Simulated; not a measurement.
**Run report: CdS, geometry relaxation**

System: CdS (F-43m, 2 atoms in the cell).
Method: DFT PBEsol, scalar-relativistic, plane waves, PAW, no spin polarisation.

The structure derives from an entry of the Crystallography Open Database.

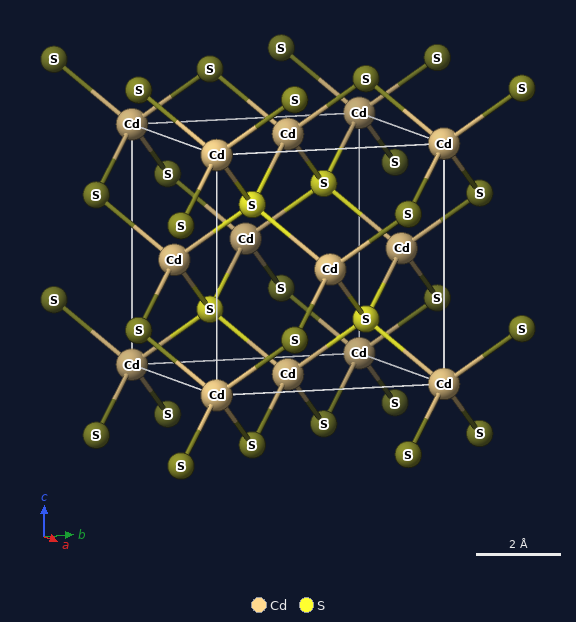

Fig. 1: The structure as given in the input (ball-and-stick view of the cell 4 times as large as that of the calculation, set on its symmetry axes, seen slightly off an axis; neighbours outside the cell are drawn fainter). An atom can appear more than once, as a periodic image.

**Input**
```yaml
crystal:
  lattice:
    - [0.0, 2.91, 2.91]
    - [2.91, 0.0, 2.91]
    - [2.91, 2.91, 0.0]
  atoms:
    - { symbol: Cd, position: [0.0, 0.0, 0.0] }
    - { symbol: S, position: [0.75, 0.75, 0.75] }
basis:
  ecutwfc: 420
kpoints:
  mp_grid: { grid: [8, 8, 8] }
hamiltonian:
  xc: pbesol
scf:
  occupations: { method: gaussian, width: 0.02 }
output:
  forces: true
  stress: true
  eigenvalues: true
  write_density: true
  write_potential: true
  elf: true
  volumetric_format: npy
relax:
  adjacent_minimum: "off"
  f_tol: 0.005
  max_steps: 80
  cell: { stress_tol: 0.05 }
```

Run as:
```bash
dft run input.yaml --threads 4 --pin off --max-ram 10240MiB --backend cpu --events-out ev --progress --plain --runs-dir out
```

**Log**
```
Engine: dft, aarch64-unknown-linux-gnu
Pseudopotentials: kind: paw
Pseudopotential: Cd, paw, valence charge 20, recommended cutoff 420 eV (normal), Cd.paw
Pseudopotential: S, paw, valence charge 6, recommended cutoff 420 eV (normal), S.paw
Functional definition: PBEsol
  exchange = pbesol_x
  correlation = pbesol_c
Crystal: 2 atoms, lattice volume = 49.284 Å³
Basis set: ecut = 420 eV, 941 PW (Γ), exchange–correlation on 60×60×60 points (8 copies of the dense FFT grid, shifted against one another)
Bands: 17, of which v1, the nominal top of the filled ones, is band 13 counted from 1 (12 counted from 0)
Symmetry: 24 space group operations
Space group: F-43m (ITA 216), of the structure as read, at distance tolerance 3.7e-5 Å
k-points: 29 of 512 (time reversal used)
Non-local potential: Cd, projectors of the file, l = 0: 3, l = 1: 2, l = 2: 2, l = 3: 1
Non-local potential: S, projectors of the file, l = 0: 2, l = 1: 2, l = 2: 2
PAW form: soft (Blöchl's): semilocal exchange-correlation on the pseudo side does not see the compensation charge
PAW frozen core: Cd, regenerated for the run's functional, and the local potential with it (the file was generated under x = pbe(κ = 0.804, μ = 0.2195149727645171), c = pbe(β = 0.06672455060314922))
PAW frozen core: S, regenerated for the run's functional, and the local potential with it (the file was generated under x = pbe(κ = 0.804, μ = 0.2195149727645171), c = pbe(β = 0.06672455060314922))
PAW one-centre angular grid: Cd, 590 points (default); XC on 64 Gauss nodes
PAW one-centre angular grid: S, 110 points (default); XC on 64 Gauss nodes
Initial density: superposition of atomic densities (neutral atoms: chi_scale 0, normalization atom), corrected by the library's trained network
Initial wavefunctions: pseudopotential atomic-orbital guess
Functional: x = pbesol(κ = 0.804, μ = 0.12345679012345678), c = pbesol(β = 0.046)
SCF iter   1: F=—  HF=-9070.228327 eV  |F-HF|=—  |Δ(HF+E_count)|=         —  Δρ=5.28e-3  dr2=1.85e-2  ethr=1.77e-3  ⟨swp⟩=5.8  Hψ=2517  notcnv=0
preconditioner: auto → none  [insulator: Δε(μ)=0.948 eV  Ē_g=12.256 eV  σ=0.020 eV  W_gap=1.00  n_scr=14 (ndim 8)  ℏωp=22.4 eV  f_vac=0.127  D(μ)=0.00/eV (n_scr^D=0)  ε∞_Penn≈4.4]
SCF iter   2: F=—  HF=-9070.222991 eV  |F-HF|=—  |Δ(HF+E_count)|=   5.34e-3  Δρ=1.08e-3  dr2=3.21e-4  ethr=7.13e-5  ⟨swp⟩=2.7  Hψ=1104  notcnv=0
SCF iter   3: F=—  HF=-9070.222972 eV  |F-HF|=—  |Δ(HF+E_count)|=   1.94e-5  Δρ=4.94e-4  dr2=6.15e-5  ethr=1.24e-6  ⟨swp⟩=2.0  Hψ=736  notcnv=0
SCF iter   4: F=—  HF=-9070.222978 eV  |F-HF|=—  |Δ(HF+E_count)|=   6.04e-6  Δρ=2.37e-4  dr2=2.40e-5  ethr=2.37e-7  ⟨swp⟩=2.0  Hψ=723  notcnv=0
SCF iter   5: F=—  HF=-9070.222973 eV  |F-HF|=—  |Δ(HF+E_count)|=   4.55e-6  Δρ=2.11e-5  dr2=1.61e-7  ethr=9.23e-8  ⟨swp⟩=2.1  Hψ=751  notcnv=0
SCF iter   6: F=-9070.222974 eV  HF=-9070.222974 eV  |F-HF|=8.76e-9  |Δ(HF+E_count)|=   1.10e-7  Δρ=5.35e-6  dr2=9.03e-9  ethr=3.85e-10  ⟨swp⟩=8.8  Hψ=3194  notcnv=0
SCF 1 converged in 6 iterations: F = -9070.222974 eV  dr2 = 9.03e-9
  greatest PAW one-centre occupation: 1.000 electrons in one spin orbital (limit 2), on the Cd atom at site 0 (counted from 0), in its partial waves of l = 0
relax step   1: F+E_penalty+E_count = -9070.22297354 eV  Δ(F+E_penalty+E_count) = +0.000e0 eV  max|allowed force component| = 1.434e-16 eV/Å  Δτ_max = 0.0000 Å  P = +0.138 GPa  Ω = 49.284 Å³  (6 SCF iters, dr2 threshold 1.00e-7 eV, accepted)
Crystal: 2 atoms, lattice volume = 49.391 Å³
Initial density: handed on by an earlier stage of this run
Initial wavefunctions: those handed on with the density
iter 1 solved again at ethr=1.62e-8 eV; its pass at ethr=3.10e-3 eV (dr2=4.21e-6 eV) is discarded
SCF iter   1: F=—  HF=-9070.223011 eV  |F-HF|=—  |Δ(HF+E_count)|=         —  Δρ=6.38e-5  dr2=2.66e-6  ethr=1.62e-8  ⟨swp⟩=2.0  Hψ=2897  notcnv=0
preconditioner: auto → none  [insulator: Δε(μ)=1.012 eV  Ē_g=12.282 eV  σ=0.020 eV  W_gap=1.00  n_scr=14 (ndim 8)  ℏωp=22.4 eV  f_vac=0.121  D(μ)=0.00/eV (n_scr^D=0)  ε∞_Penn≈4.3]
SCF iter   2: F=—  HF=-9070.223006 eV  |F-HF|=—  |Δ(HF+E_count)|=   4.62e-6  Δρ=2.29e-5  dr2=3.26e-7  ethr=1.02e-8  ⟨swp⟩=2.0  Hψ=754  notcnv=0
SCF iter   3: F=—  HF=-9070.223006 eV  |F-HF|=—  |Δ(HF+E_count)|=   7.52e-9  Δρ=1.33e-5  dr2=7.61e-8  ethr=1.84e-10  ⟨swp⟩=8.3  Hψ=2874  notcnv=0
SCF iter   4: F=-9070.223006 eV  HF=-9070.223006 eV  |F-HF|=2.58e-10  |Δ(HF+E_count)|=   1.51e-8  Δρ=2.57e-6  dr2=2.58e-9  ethr=1.84e-10  ⟨swp⟩=7.9  Hψ=2969  notcnv=0
SCF 2 converged in 4 iterations: F = -9070.223006 eV  dr2 = 2.58e-9
relax step   2: F+E_penalty+E_count = -9070.22300595 eV  Δ(F+E_penalty+E_count) = -3.241e-5 eV  max|allowed force component| = 4.626e-17 eV/Å  Δτ_max = 0.0000 Å  P = +0.005 GPa  Ω = 49.391 Å³  energy of the carried Pulay correction = -1.526e-5 eV  (4 SCF iters, dr2 threshold 4.77e-8 eV, accepted)
Initial wavefunctions: pseudopotential atomic-orbital guess (no wavefunctions were taken with the density)
iter 1 solved again at ethr=1.15e-7 eV; its pass at ethr=3.10e-3 eV (dr2=3.00e-5 eV) is discarded
SCF iter   1: F=—  HF=-9070.223008 eV  |F-HF|=—  |Δ(HF+E_count)|=         —  Δρ=6.53e-6  dr2=6.65e-9  ethr=1.15e-7  ⟨swp⟩=3.0  Hψ=3786  notcnv=0
eigensolver tolerance schedule: the retry pair's looser diagonalisation over-reported the residual by 4509.94 of it (diagonalisation noise at 0.20 of the residual, at the tolerance the schedule requests for it); recorded, not acted on — ethr = c·dr2/N_el stays at c = 1.0e-1
SCF iter   2: F=—  HF=-9070.223028 eV  |F-HF|=—  |Δ(HF+E_count)|=   1.94e-5  Δρ=2.52e-6  dr2=1.40e-9  ethr=2.56e-11  ⟨swp⟩=2.3  Hψ=902  notcnv=0
SCF iter   3: F=—  HF=-9070.223028 eV  |F-HF|=—  |Δ(HF+E_count)|=  3.71e-10  Δρ=1.16e-6  dr2=1.86e-10  ethr=5.37e-12  ⟨swp⟩=2.0  Hψ=688  notcnv=0
SCF iter   4: F=—  HF=-9070.223028 eV  |F-HF|=—  |Δ(HF+E_count)|=  2.04e-10  Δρ=2.13e-7  dr2=3.34e-11  ethr=1.00e-12  ⟨swp⟩=2.2  Hψ=847  notcnv=0
SCF iter   5: F=-9070.223028 eV  HF=-9070.223028 eV  |F-HF|=3.64e-12  |Δ(HF+E_count)|=  3.64e-12  Δρ=5.59e-8  dr2=1.51e-12  ethr=1.00e-12  ⟨swp⟩=5.0  Hψ=1872  notcnv=0
SCF 3 converged in 5 iterations: F = -9070.223028 eV  dr2 = 1.51e-12
relax step   3: F+E_penalty+E_count = -9070.22302783 eV  Δ(F+E_penalty+E_count) = -2.189e-5 eV  max|allowed force component| = 6.245e-17 eV/Å  Δτ_max = 0.0000 Å  P = +0.005 GPa  Ω = 49.391 Å³  stress off target by 4.66e-3 GPa  SCF on the basis re-selected at this cell (its energy is not comparable with the rows above)  (5 SCF iters)
```

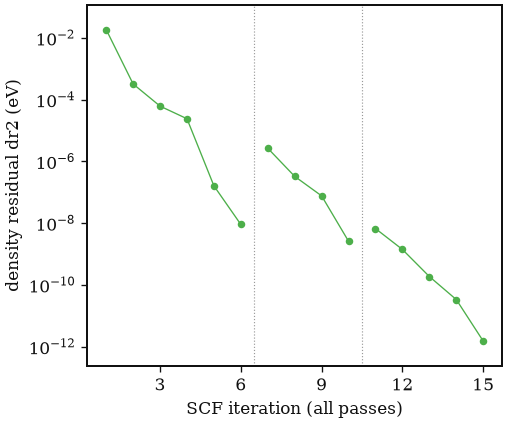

Fig. 2: Convergence of the self-consistent field: density residual dr2 against the SCF iteration. The dotted lines part the SCF passes of the relaxation: geometry steps, rejected trials and re-solves on a re-selected basis. The passes take 6, 4 and 5 iterations.

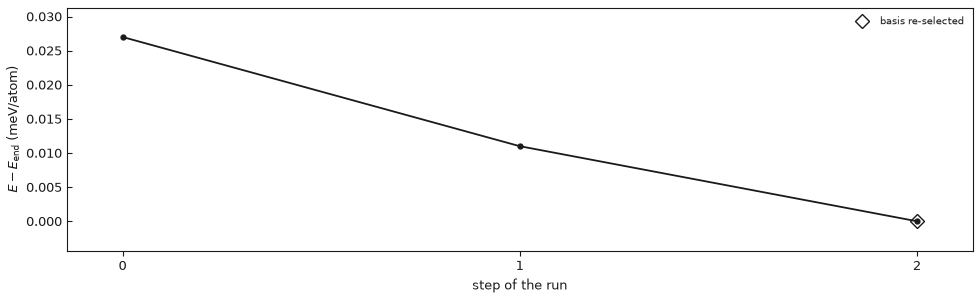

Fig. 3: Progress of the relaxation, step by step (the first geometry is step 0 here and step 1 in the log). The atoms keep their places relative to the cell (all moves are under 0.005 Å). Cell: a = b = c 5.820 → 5.824 Å (+0.1 %). Volume +0.2 %. The space group stays F-43m (No. 216). Over 1 geometry step the energy falls by next to nothing (0.0 meV per atom). All forces vanish by symmetry, so only the cell relaxes. The pressure goes from 0.14 to 0.00 GPa. A last SCF at the same geometry on a re-selected plane-wave basis shifts the energy by next to nothing (0.0 meV per atom).

```
basis re-selected at this cell: Δ(F+E_penalty+E_count) = -2.189e-5 eV, ΔP = -0.000 GPa vs the last step (what re-selecting the basis moved, of the pressure what is left beyond the Pulay correction that the steps carried, after the strain that the cell walked since its last selection, with what the two solves' SCF thresholds leave and, on support functions, any second-order correction that the steps lacked; it is no measure of the basis error at this ecutwfc). This SCF's stress stands 4.66e-3 GPa from its target on what of the cell is left free (relax.cell.stress_tol is 5.00e-2 GPa) and its largest allowed force component is 6.25e-17 eV/Å (relax.f_tol is 5.00e-3 eV/Å): within both
SCF converged after 5 iterations
Free energy (F): -9070.223028 eV
Harris-Foulkes:  -9070.223028 eV  (|F-HF|=3.64e-12)
Internal energy: -9070.223028 eV  (E = F + TS)
E sigma→0 (E₀):  -9070.223028 eV
Fermi energy:    7.374683 eV
--- Per-component energies (eV) ---
  E_band       = -507.637800
  E_kinetic    = 611.341127
  E_local      = -4006.054275  (includes V_loc(G=0)·N_el)
  E_nonlocal   = 65.412104
  E_hartree    = 1837.225444
  E_xc         = -271.274855
  E_vxc        = -308.008687  (∫ρ·V_xc dr)
  E_paw        = -4598.206305  (= ΣΔE_a)
  E_vpaw       = -544.779003  (= ΣTr[D̂ρ^β])
  E_aug_tail   = 0.000015  (compensation charges beyond the density's cutoff)
  E_ewald      = -2709.070191
  E_core_change = 0.403909  (= ΣΔE_core)
  E_smearing   = -0.000000  (= −TS)
  E_closure    = -0.000000  (closes the sum)
  Σ components = -9070.223028   (vs F -9070.223028, Δ=0.00e0)
--- Forces (eV/Å), atoms counted from 1 ---
  atom   1  Cd    -0.00000000    -0.00000000     0.00000000
  atom   2  S      0.00000000    -0.00000000    -0.00000000
  max |Σ_I F_I| component: 5.26e-17 eV/Å
--- Stress (GPa, compression-positive) ---
        0.004659      -0.000000       0.000000
       -0.000000       0.004659       0.000000
        0.000000       0.000000       0.004659
  P = ⅓ Tr σ = 0.0047 GPa (0.047 kbar)
--- Band table (eV; the first three rows and the last of 29) ---
  k-point 0: bands = ["-94.3358", "-55.4381", "-55.4381", "-55.4381", "-5.5387", "-0.8730", "-0.8730", "-0.8730", "-0.3785", "-0.3785", "6.8684", "6.8684", "6.8684", "7.8805", "13.2870", "13.2870", "13.2870"]
  k-point 1: bands = ["-94.3358", "-55.4382", "-55.4381", "-55.4381", "-5.4741", "-0.8499", "-0.8499", "-0.8204", "-0.3797", "-0.3797", "5.8072", "6.7432", "6.7432", "8.7473", "13.0166", "13.4882", "13.4882"]
  k-point 2: bands = ["-94.3358", "-55.4384", "-55.4381", "-55.4381", "-5.3168", "-0.8000", "-0.8000", "-0.6283", "-0.3745", "-0.3745", "4.3194", "6.4618", "6.4618", "9.5395", "13.0155", "13.7968", "13.7968"]
  k-point 28: bands = ["-94.3358", "-55.4386", "-55.4385", "-55.4383", "-4.9588", "-0.6378", "-0.6141", "-0.4204", "-0.3724", "0.2645", "2.8883", "4.5347", "4.6267", "12.1619", "12.2501", "13.9702", "14.7304"]
--- Relaxed structure (2 steps of the walk, 2 accepted, 1 SCFs on fresh bases) ---
  F+E_penalty+E_count = -9070.22302783 eV   max|allowed force component| = 6.245e-17 eV/Å   (the final SCF, on the basis selected at the relaxed cell)
  cell:  # Å, volume = 49.3910 Å³
    - [1.3884888789640483e-33, 2.9120980276633577, 2.9120980276633577]
    - [2.9120980276633577, 2.904362058750486e-33, 2.9120980276633577]
    - [2.9120980276633577, 2.9120980276633577, 3.3247302514643725e-33]
  atoms:
    - { symbol: Cd, position: [7.17673636922649e-34, -6.956125837223371e-34, -7.162948210976295e-34] }
    - { symbol: S, position: [0.75, 0.75, 0.75] }
```

**Trajectory as extended XYZ (Å, eV, eV/Å), 3 frames, from step=1 to step=3**
```
2
Lattice="0.0000 2.9100 2.9100 2.9100 0.0000 2.9100 2.9100 2.9100 0.0000" Properties=species:S:1:pos:R:3:forces:R:3 step=1 energy=-9070.22297 pressure_GPa=0.14
Cd    0.0000    0.0000    0.0000    0.0000   0.0000   0.0000
S     4.3650    4.3650    4.3650    0.0000   0.0000   0.0000
2
Lattice="0.0000 2.9121 2.9121 2.9121 0.0000 2.9121 2.9121 2.9121 0.0000" Properties=species:S:1:pos:R:3:forces:R:3 step=2 energy=-9070.22301 pressure_GPa=0.00
Cd    0.0000    0.0000    0.0000    0.0000   0.0000   0.0000
S     4.3681    4.3681    4.3681    0.0000   0.0000   0.0000
2
Lattice="0.0000 2.9121 2.9121 2.9121 0.0000 2.9121 2.9121 2.9121 0.0000" Properties=species:S:1:pos:R:3:forces:R:3 step=3 energy=-9070.22303 pressure_GPa=0.00
Cd    0.0000    0.0000    0.0000    0.0000   0.0000   0.0000
S     4.3681    4.3681    4.3681    0.0000   0.0000   0.0000
```

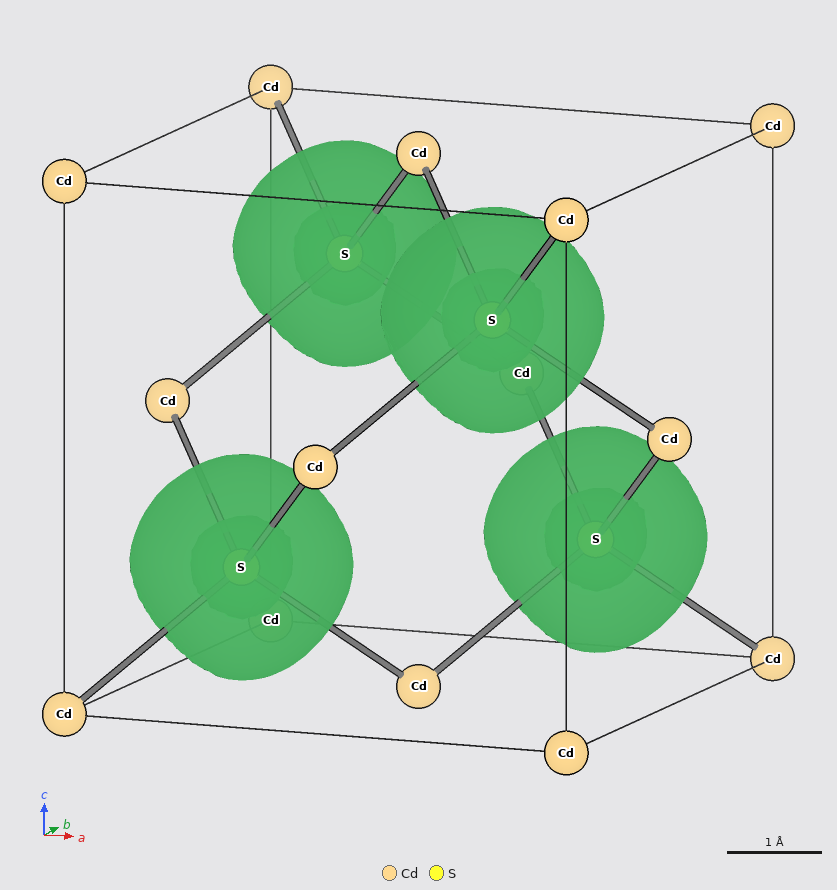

Fig. 4: Isosurface of the electron localisation function at 0.7 (green), seen slightly off an axis. Only the valence region is drawn (cores and ρ < 0.01 e/Å³ removed). Sticks mark near contacts. The outline is the cell set on symmetry axes. Values along some short contacts: Cd–S (2.52 Å): the ELF is about 0.35 at the midpoint. The fields are those of the smooth PAW valence density.

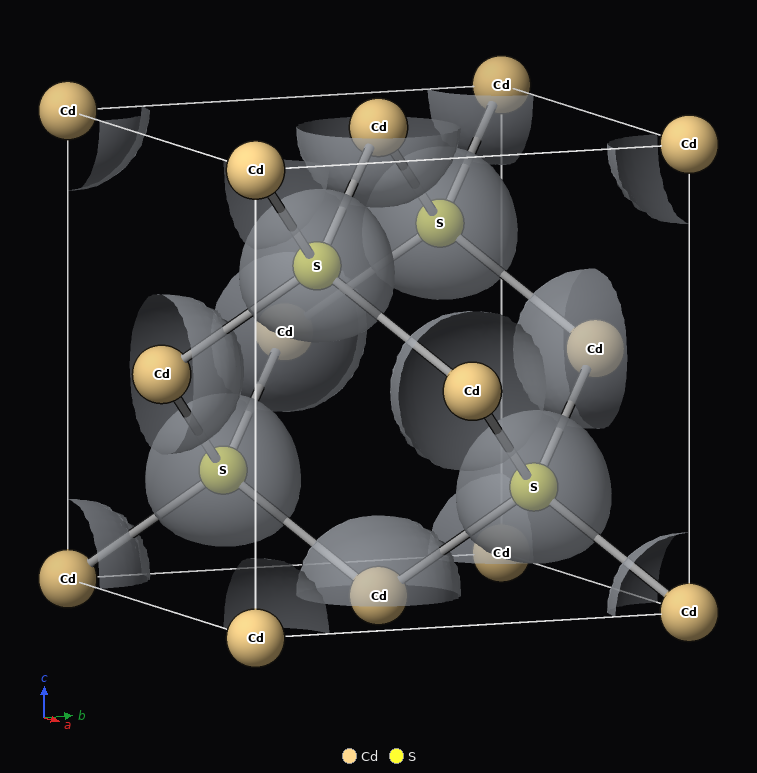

Fig. 5: Isosurface of the valence electron density at 0.6 e/Å³ (grey), seen slightly off an axis. Sticks mark near contacts. The outline is the cell set on symmetry axes. At this value the density breaks into separate islands; it holds about 75 % of the electrons treated as valence (semicore included). It is pinched off along the Cd–S (2.52 Å) contacts. On the grid the lowest density along these lines, outside the cores, is 0.42 e/Å³ (Cd–S, 2.52 Å).

**Summary**

| quantity | value |
| --- | --- |
| outcome | converged |
| space group (tolerance 0.01 Å) | F-43m (216) |
| electrons treated | 26 |
| free energy | −9070.2230 eV |
| Fermi energy | 7.375 eV |
| gap on the k-point mesh | 1.01 eV |
| pressure | 0.00 GPa |
| final volume | 49.39 Å³ |
| largest force (length of the vector) at the end | under 0.001 eV/Å |
| final cell | a = 4.118 Å, b = 4.118 Å, c = 4.118 Å, α = 60.00°, β = 60.00°, γ = 60.00° |
| hardware | 4 threads of Arm Neoverse V1, 24 GiB of memory available, shared host |
| wall time | 2.6 s (CPU time 9.1 s) |
| peak memory | 0.35 GiB |
